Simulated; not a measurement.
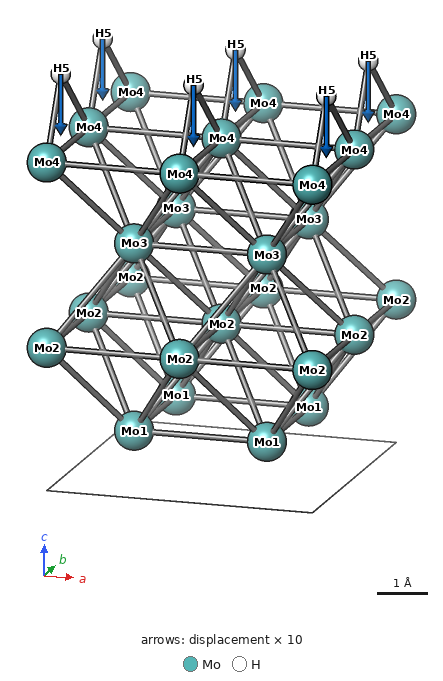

This is a constrained relaxation of a slab of composition Mo4H (cut from the Fm-3m phase). The starting structure is drawn; blue arrows show the displacements, 10 times their true length.

Style: ball-and-stick. Shown: the 2 × 2 repeat of the cell, outlined in the plane, without the vacuum, slightly off an axis.

Case: H over the place (0/3, 1/3) of the surface cell, its height relaxed. The slab is the (1 0 0) face of Mo with H on it. 4 atoms are held fixed.

The calculation used DFT PBEsol, scalar-relativistic, plane waves, PAW. Settings: plane-wave cutoff 420 eV; k-point mesh 10 × 10 × 1; occupations gaussian; smearing width 0.1 eV; no spin polarisation; dipole correction; atoms relaxed in a fixed cell; force threshold 0.02 eV/Å; at most 25 steps.

Q: Which element moves most?

A: Hydrogen: up to 0.13 Å, against 0.00 Å for molybdenum.

Q: What happened in the run?

A: Over 3 geometry steps the energy falls by 62.7 meV per cell of the calculation. The largest force component left free by the constraints goes from 0.9 to 0.001 eV/Å. H5 moves most: 0.13 Å along the normal (−c). Mo stays in place. The cell stays as it was. Among the contacts that change: Mo4–H5 1.852 → 1.741 Å, Mo4–H5 (another image) 2.459 → 2.376 Å. The run took roughly 80 core-seconds on a shared host.

Limits of the set-up: the periodic images lie only 2.8 Å apart, so the values are limited by the cell's size.
